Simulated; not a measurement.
**Geometry relaxation, with input and output: ZnSnP₂ (part 3 of 3)**

ZnSnP₂ (slab, 28 atoms in the cell); DFT PBEsol, scalar-relativistic, plane waves, PAW, no spin polarisation; cutoff 420 eV, 4×4×1 k-mesh, Gaussian smearing of 0.05 eV. The structure derives from a Materials Project entry.

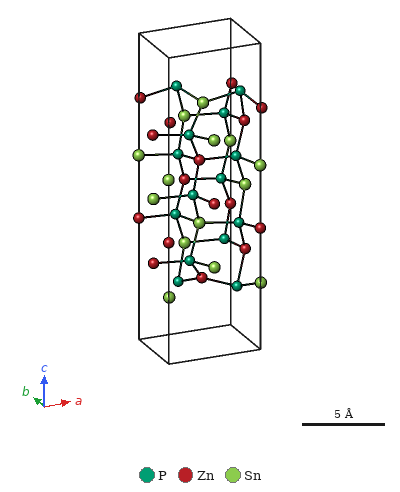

Fig. 1: The geometry at step 4 of the log (ball-and-stick view of the cell of the calculation, with the vacuum cut short, seen slightly off an axis).

Trajectory as extended XYZ (Å, eV, eV/Å), 7 frames, from step=1 to step=7
```
28
Lattice="6.9009 0.0000 0.0000 2.3217 6.4986 0.0000 0.0000 0.0000 27.1197" Properties=species:S:1:pos:R:3:forces:R:3 step=1 energy=-74973.67863
P     4.6755    5.6066    7.5000   -0.1299  -0.0063  -0.7278
Zn    4.6113    3.2493    7.5974    0.9316   0.4356   1.1081
Sn    0.0000    0.0000    7.5974    0.4548   0.7788   0.6584
P     6.8528    2.5166    7.6949   -0.3002  -0.3832  -0.7199
P     3.4024    2.5166    9.4875   -0.4523  -0.1801  -0.2770
Zn    1.1609    3.2493    9.5849   -0.0917  -0.0952   0.0305
Sn    3.4505    0.0000    9.5849   -0.2827  -0.2635  -0.0177
P     8.1259    5.6066    9.6824   -0.2326  -0.3429  -0.2078
P     6.9651    2.3573   11.4750   -0.0272  -0.0837  -0.0659
Zn    0.0000    0.0000   11.5724    0.1616   0.0890   0.0672
Sn    4.6113    3.2493   11.5724    0.1730   0.1599  -0.0307
P     4.5632    5.7660   11.6698   -0.0404  -0.0068   0.1071
P     8.0137    5.7660   13.4624   -0.1106  -0.0258  -0.0365
Zn    3.4505    0.0000   13.5599   -0.0721  -0.0508   0.0000
Sn    1.1609    3.2493   13.5599   -0.0706  -0.0497   0.0000
P     3.5146    2.3573   13.6573   -0.0615  -0.0955   0.0365
P     4.6755    5.6066   15.4499   -0.0200  -0.0358  -0.1071
Zn    4.6113    3.2493   15.5473    0.1382   0.1222  -0.0672
Sn    0.0000    0.0000   15.5473    0.2087   0.1091   0.0307
P     6.8528    2.5166   15.6448   -0.0880   0.0025   0.0659
P     3.4024    2.5166   17.4374   -0.4011  -0.1036   0.2078
Zn    1.1609    3.2493   17.5348   -0.1205  -0.0543  -0.0305
Sn    3.4505    0.0000   17.5348   -0.3432  -0.1776   0.0177
P     8.1259    5.6066   17.6323   -0.3218  -0.3654   0.2770
P     6.9651    2.3573   19.4249   -0.4619  -0.1537   0.7199
Zn    0.0000    0.0000   19.5223    0.7237   0.7307  -1.1081
Sn    4.6113    3.2493   19.5223    0.8865   0.1663  -0.6584
P     4.5632    5.7660   19.6197   -0.0497  -0.1202   0.7278
28
Lattice="6.9009 0.0000 0.0000 2.3217 6.4986 0.0000 0.0000 0.0000 27.1197" Properties=species:S:1:pos:R:3:forces:R:3 step=2 energy=-74974.86646
P     4.7000    5.6521    7.3909   -0.0655  -0.1434  -0.3831
Zn    4.7102    3.3220    7.7437    0.4902   0.1730   0.8394
Sn    0.0804    0.0893    7.7164    0.2628   0.4779   0.7877
P     6.8935    2.5220    7.6069   -0.1384   0.0191  -0.7622
P     3.3526    2.4773    9.4861   -0.1047  -0.0064  -0.1424
Zn    1.1246    3.2189    9.5648   -0.0454  -0.1484   0.0590
Sn    3.3955   -0.0505    9.5632   -0.0336   0.0729  -0.0694
P     8.0864    5.5691    9.6794   -0.1612  -0.2591  -0.3107
P     6.9526    2.3389   11.4677   -0.0238  -0.0009   0.0130
Zn   -0.0106   -0.0139   11.5656    0.0241   0.0430   0.0893
Sn    4.6118    3.2519   11.5595   -0.0953  -0.1692  -0.0110
P     4.5486    5.7580   11.6802   -0.0701  -0.0236  -0.0362
P     8.0024    5.7584   13.4633   -0.0342  -0.0549   0.0156
Zn    3.4400   -0.0074   13.5599    0.0553   0.0390  -0.0002
Sn    1.1417    3.2358   13.5599   -0.0420  -0.0296  -0.0003
P     3.5037    2.3493   13.6565   -0.0633  -0.0138  -0.0148
P     4.6630    5.5955   15.4395   -0.0457  -0.0581   0.0369
Zn    4.5947    3.2441   15.5542    0.0486   0.0082  -0.0897
Sn    0.0027   -0.0004   15.5602   -0.1916  -0.0328   0.0103
P     6.8312    2.5111   15.6520   -0.0090  -0.0222  -0.0124
P     3.3537    2.4920   17.4404   -0.2980  -0.0645   0.3110
Zn    1.1201    3.2254   17.5549   -0.1551   0.0071  -0.0593
Sn    3.3844   -0.0348   17.5565    0.0573  -0.0563   0.0690
P     8.0722    5.5730   17.6337   -0.0413  -0.0964   0.1431
P     6.9838    2.3938   19.5128   -0.0286  -0.1366   0.7621
Zn    0.1017    0.0686   19.3760    0.3276   0.4033  -0.8396
Sn    4.7225    3.2950   19.4033    0.5379   0.0862  -0.7872
P     4.6143    5.7737   19.7288   -0.1569  -0.0136   0.3830
28
Lattice="6.9009 0.0000 0.0000 2.3217 6.4986 0.0000 0.0000 0.0000 27.1197" Properties=species:S:1:pos:R:3:forces:R:3 step=3 energy=-74975.58669
P     4.7032    5.6548    7.3434   -0.1072  -0.0097   0.0325
Zn    4.7860    3.3564    7.8658    0.2126   0.0663   0.5310
Sn    0.1528    0.1859    7.8696    0.1714  -0.0207   0.4410
P     6.9289    2.5551    7.4909   -0.0545   0.2264  -0.4350
P     3.3210    2.4707    9.4874    0.1781   0.0849  -0.1053
Zn    1.0919    3.1801    9.5411   -0.1488  -0.1335  -0.0924
Sn    3.3814   -0.0465    9.5447    0.0370  -0.0699  -0.1255
P     8.0559    5.5230    9.6666   -0.0038   0.0721  -0.1191
P     6.9391    2.3298   11.4667   -0.0359  -0.0067   0.0264
Zn   -0.0213   -0.0239   11.5575   -0.0464  -0.0635   0.0348
Sn    4.5919    3.2269   11.5609   -0.1489  -0.0605   0.0288
P     4.5393    5.7450   11.6713   -0.0367  -0.0512  -0.0673
P     7.9893    5.7461   13.4560   -0.0125  -0.0194   0.0254
Zn    3.4297   -0.0146   13.5599    0.0107   0.0075   0.0002
Sn    1.1276    3.2259   13.5598   -0.0313  -0.0220   0.0006
P     3.4878    2.3410   13.6637   -0.0223  -0.0052  -0.0264
P     4.6477    5.5912   15.4484   -0.0608  -0.0174   0.0665
Zn    4.5817    3.2373   15.5622   -0.0753  -0.0222  -0.0345
Sn   -0.0277   -0.0108   15.5588   -0.1069  -0.1200  -0.0276
P     6.8182    2.5014   15.6531   -0.0183  -0.0315  -0.0272
P     3.3001    2.4788   17.4531    0.0660  -0.0282   0.1189
Zn    1.0725    3.2076   17.5786   -0.1757  -0.0951   0.0926
Sn    3.3835   -0.0493   17.5750   -0.0534   0.0583   0.1261
P     8.0553    5.5454   17.6323    0.1399   0.1392   0.1045
P     7.0268    2.4161   19.6288    0.1951  -0.1279   0.4351
Zn    0.1596    0.1285   19.2539    0.1342   0.1781  -0.5307
Sn    4.8376    3.3305   19.2503    0.0387   0.1690  -0.4413
P     4.6179    5.7758   19.7762   -0.0454  -0.0974  -0.0324
28
Lattice="6.9009 0.0000 0.0000 2.3217 6.4986 0.0000 0.0000 0.0000 27.1197" Properties=species:S:1:pos:R:3:forces:R:3 step=4 energy=-74975.87317
P     4.6909    5.6703    7.3763   -0.0005  -0.0441   0.0937
Zn    4.8805    3.4058    8.0289    0.0846  -0.0505   0.0439
Sn    0.2142    0.2654    8.0135   -0.0429   0.0484  -0.0309
P     6.9658    2.6015    7.3694   -0.1408  -0.0309   0.1140
P     3.3150    2.4749    9.4981    0.2071   0.0120  -0.0227
Zn    1.0574    3.1454    9.5028   -0.0784  -0.0478  -0.1933
Sn    3.4012   -0.0492    9.5418    0.0396   0.0474  -0.0166
P     8.0522    5.4976    9.6623    0.0815   0.1724   0.0636
P     6.9085    2.3172   11.4557   -0.0436   0.0034   0.0562
Zn   -0.0400   -0.0427   11.5651   -0.0687  -0.1004   0.0067
Sn    4.5512    3.2097   11.5814   -0.0694  -0.0161  -0.0040
P     4.5237    5.7273   11.6538    0.0288   0.0311   0.0407
P     7.9578    5.7201   13.4517    0.0195   0.0169  -0.0455
Zn    3.4016   -0.0345   13.5599   -0.0631  -0.0443  -0.0009
Sn    1.0925    3.2011   13.5599    0.0037   0.0023  -0.0019
P     3.4526    2.3201   13.6680    0.0220   0.0125   0.0487
P     4.6258    5.5823   15.4659    0.0395   0.0168  -0.0376
Zn    4.5576    3.2260   15.5546   -0.1178  -0.0314  -0.0080
Sn   -0.0575   -0.0433   15.5385   -0.0393  -0.0598   0.0003
P     6.7960    2.4768   15.6640   -0.0116  -0.0425  -0.0533
P     3.2748    2.4838   17.4574    0.1912   0.0197  -0.0617
Zn    1.0282    3.1868   17.6169   -0.0715  -0.0579   0.1922
Sn    3.3875   -0.0300   17.5780    0.0581   0.0219   0.0141
P     8.0573    5.5384   17.6216    0.0809   0.1912   0.0253
P     7.0830    2.4352   19.7503   -0.0771  -0.1217  -0.1137
Zn    0.2379    0.2009   19.0908   -0.0199   0.0962  -0.0445
Sn    4.9335    3.3620   19.1060    0.0292  -0.0582   0.0314
P     4.6284    5.7592   19.7435   -0.0415   0.0133  -0.0933
28
Lattice="6.9009 0.0000 0.0000 2.3217 6.4986 0.0000 0.0000 0.0000 27.1197" Properties=species:S:1:pos:R:3:forces:R:3 step=5 energy=-74975.89891
P     4.6947    5.6714    7.4143   -0.0076  -0.0081   0.0125
Zn    4.9013    3.4141    8.0702   -0.0121  -0.0238  -0.0095
Sn    0.2114    0.2748    8.0219    0.0216  -0.0579   0.0144
P     6.9490    2.5987    7.3791   -0.0167   0.0528  -0.0143
P     3.3287    2.4825    9.5084    0.0029   0.0217  -0.0160
Zn    1.0533    3.1469    9.4895   -0.0116  -0.0093  -0.0770
Sn    3.4146   -0.0342    9.5622   -0.0105   0.0035   0.0085
P     8.0612    5.5115    9.6742    0.0154   0.0031   0.0156
P     6.8940    2.3160   11.4544    0.0042   0.0153   0.0380
Zn   -0.0474   -0.0488   11.5747   -0.0110  -0.0257   0.0078
Sn    4.5369    3.2130   11.5955    0.0123   0.0097   0.0310
P     4.5190    5.7313   11.6615    0.0180   0.0258   0.0133
P     7.9461    5.7115   13.4450    0.0230   0.0094  -0.0092
Zn    3.3915   -0.0415   13.5599   -0.0355  -0.0251   0.0007
Sn    1.0814    3.1933   13.5597   -0.0200  -0.0139   0.0021
P     3.4406    2.3120   13.6749    0.0171   0.0188   0.0066
P     4.6280    5.5767   15.4584    0.0297   0.0080  -0.0160
Zn    4.5495    3.2211   15.5450   -0.0274  -0.0013  -0.0069
Sn   -0.0593   -0.0578   15.5240    0.0140   0.0081  -0.0269
P     6.7900    2.4636   15.6654    0.0160  -0.0009  -0.0405
P     3.2910    2.4877   17.4456    0.0066   0.0127  -0.0169
Zn    1.0282    3.1825   17.6302   -0.0129  -0.0076   0.0779
Sn    3.4062   -0.0222   17.5573   -0.0005  -0.0120  -0.0056
P     8.0689    5.5488   17.6114    0.0214  -0.0046   0.0138
P     7.0745    2.4202   19.7406    0.0445  -0.0338   0.0140
Zn    0.2526    0.2175   19.0495   -0.0256  -0.0030   0.0102
Sn    4.9409    3.3555   19.0981   -0.0452   0.0416  -0.0143
P     4.6306    5.7620   19.7053   -0.0102  -0.0035  -0.0130
28
Lattice="6.9009 0.0000 0.0000 2.3217 6.4986 0.0000 0.0000 0.0000 27.1197" Properties=species:S:1:pos:R:3:forces:R:3 step=6 energy=-74975.89485 accepted=F
P     4.7000    5.6699    7.4165   -0.0190  -0.0108  -0.0005
Zn    4.8793    3.4075    8.0629    0.0070  -0.0308   0.0176
Sn    0.2088    0.2528    8.0268    0.0011  -0.0040   0.0190
P     6.9101    2.5684    7.3485    0.0267   0.0693  -0.0061
P     3.3168    2.4912    9.5192    0.0478   0.0112  -0.0424
Zn    1.0400    3.1466    9.4258   -0.0087   0.0292   0.0462
Sn    3.4162   -0.0250    9.5625    0.0017  -0.0006   0.0284
P     8.0607    5.5125    9.6966    0.0028  -0.0412  -0.0651
P     6.9110    2.3409   11.4409   -0.0403  -0.0530   0.0065
Zn   -0.0402   -0.0254   11.5828   -0.0059  -0.0245   0.0045
Sn    4.5500    3.2223   11.6002   -0.0409   0.0187   0.0011
P     4.5224    5.7429   11.6633    0.0128  -0.0033  -0.0024
P     7.9539    5.7195   13.4447    0.0140   0.0056   0.0063
Zn    3.3967   -0.0380   13.5597   -0.0071  -0.0047   0.0003
Sn    1.0887    3.1986   13.5600    0.0394   0.0276  -0.0003
P     3.4506    2.3165   13.6751    0.0106   0.0118  -0.0065
P     4.6402    5.5762   15.4564    0.0008   0.0125   0.0023
Zn    4.5737    3.2203   15.5369   -0.0249   0.0022  -0.0042
Sn   -0.0461   -0.0488   15.5197    0.0039  -0.0440  -0.0012
P     6.8188    2.4711   15.6789   -0.0626  -0.0196  -0.0068
P     3.2916    2.4870   17.4232   -0.0383   0.0163   0.0648
Zn    1.0233    3.1700   17.6937    0.0243  -0.0180  -0.0456
Sn    3.4154   -0.0238   17.5574   -0.0001   0.0011  -0.0285
P     8.0731    5.5345   17.6006    0.0263   0.0408   0.0420
P     7.0330    2.3937   19.7711    0.0744   0.0018   0.0062
Zn    0.2391    0.1989   19.0568   -0.0262   0.0171  -0.0173
Sn    4.9194    3.3606   19.0930   -0.0028   0.0031  -0.0192
P     4.6310    5.7675   19.7032   -0.0167  -0.0136   0.0006
28
Lattice="6.9009 0.0000 0.0000 2.3217 6.4986 0.0000 0.0000 0.0000 27.1197" Properties=species:S:1:pos:R:3:forces:R:3 step=7 energy=-74975.90317
P     4.6993    5.6643    7.4184   -0.0024   0.0094   0.0072
Zn    4.8974    3.4044    8.0662   -0.0063  -0.0154   0.0006
Sn    0.2158    0.2648    8.0235    0.0027  -0.0073  -0.0012
P     6.9376    2.5883    7.3600    0.0045   0.0048  -0.0015
P     3.3270    2.4865    9.5097    0.0013   0.0044   0.0003
Zn    1.0460    3.1419    9.4591   -0.0039   0.0007   0.0011
Sn    3.4181   -0.0309    9.5642    0.0065   0.0031   0.0004
P     8.0640    5.5072    9.6781   -0.0004  -0.0001  -0.0010
P     6.8968    2.3209   11.4507   -0.0006   0.0095  -0.0010
Zn   -0.0454   -0.0467   11.5764   -0.0052  -0.0072  -0.0023
Sn    4.5399    3.2207   11.5991    0.0071  -0.0050  -0.0033
P     4.5228    5.7394   11.6638    0.0016   0.0014  -0.0025
P     7.9507    5.7138   13.4444    0.0008  -0.0054   0.0008
Zn    3.3936   -0.0401   13.5598    0.0014   0.0010   0.0001
Sn    1.0826    3.1941   13.5599   -0.0026  -0.0019  -0.0003
P     3.4443    2.3155   13.6754   -0.0048   0.0025  -0.0008
P     4.6369    5.5775   15.4559    0.0019   0.0013   0.0027
Zn    4.5521    3.2223   15.5433   -0.0088  -0.0027   0.0027
Sn   -0.0510   -0.0577   15.5207   -0.0026   0.0083   0.0029
P     6.7955    2.4646   15.6690    0.0087  -0.0037   0.0011
P     3.2878    2.4917   17.4416    0.0002  -0.0001   0.0007
Zn    1.0210    3.1773   17.6606   -0.0002  -0.0040  -0.0008
Sn    3.4104   -0.0202   17.5556    0.0054   0.0061  -0.0007
P     8.0721    5.5457   17.6101    0.0048  -0.0003  -0.0003
P     7.0611    2.4131   19.7597    0.0060   0.0027   0.0014
Zn    0.2422    0.2172   19.0535   -0.0168  -0.0006  -0.0005
Sn    4.9334    3.3636   19.0961   -0.0065   0.0042   0.0016
P     4.6254    5.7690   19.7015    0.0081  -0.0057  -0.0073
```

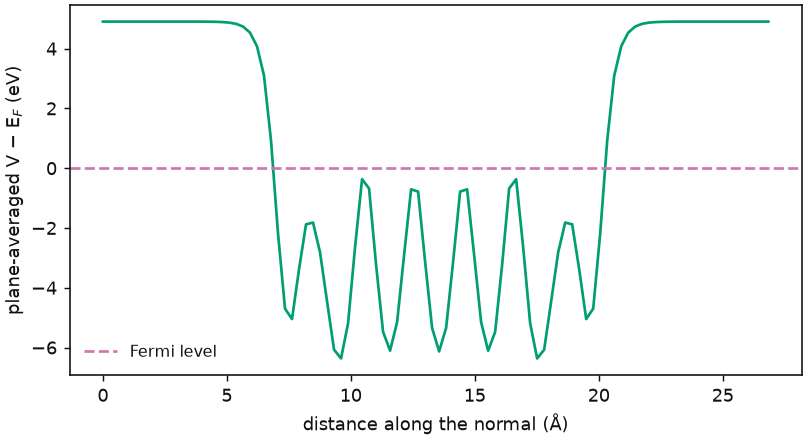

Fig. 2: Plane average of the electrostatic potential energy of an electron across the cell, from the Fermi level. The vacuum level lies 4.90 eV above the Fermi level.

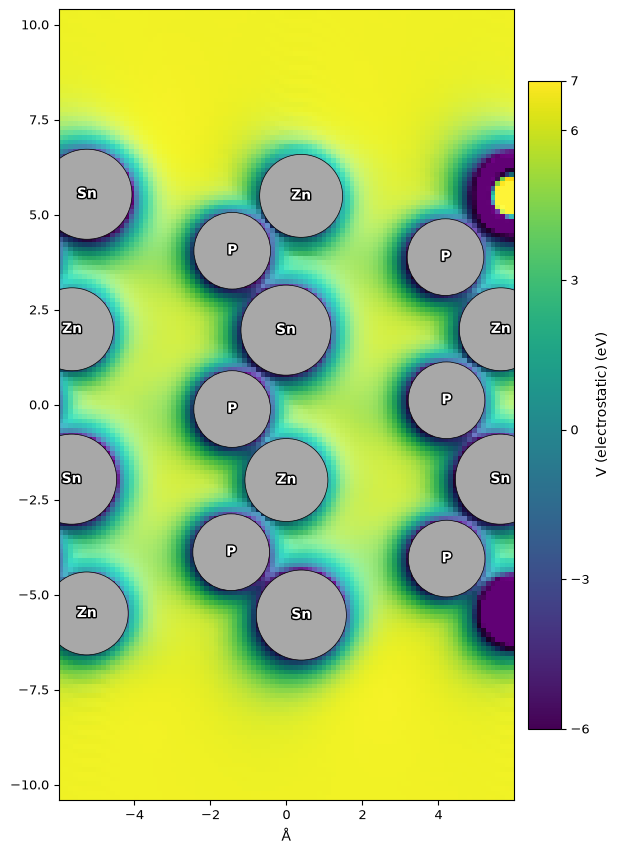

Fig. 3: Electrostatic potential (local pseudopotential plus Hartree) felt by an electron on the (11̄0) plane of the calculation cell, a cut from vacuum to vacuum. Grey discs, where drawn, cover atomic cores. The plotted fields are those of the smooth pseudo-waves, so they aren't physical inside the PAW spheres.

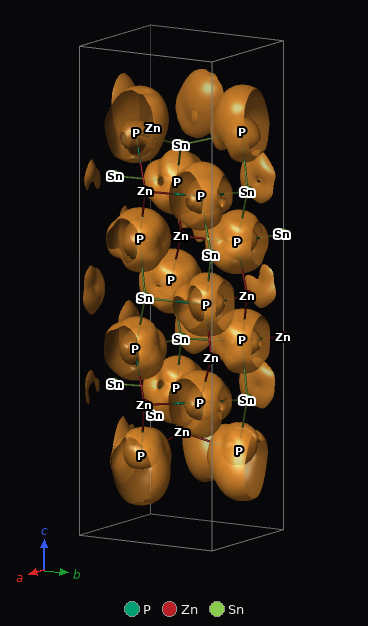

Fig. 4: Isosurface of the electron localisation function at 0.7 (orange), seen slightly off an axis. Core shells and regions of very low density are left out. Sticks mark near contacts. Counts are for one cell; the picture repeats the cell along the surface. Profiles from the grid: Zn–P (2.31 Å): the ELF is about 0.65 at the midpoint. Sn–P (2.42 Å): the ELF is about 0.60 at the midpoint.

Run time: the PBEsol relaxation behind this (28 atoms in its input) needed 8.8 min of wall time on 4 threads of Arm Neoverse V2, with a peak memory of 4.1 GiB. Launch command: `dft run input.yaml --threads 4 --pin off --max-ram 10240MiB --backend cpu --events-out ev --progress --plain --runs-dir out`. The host was shared with other jobs. The program was a development build.
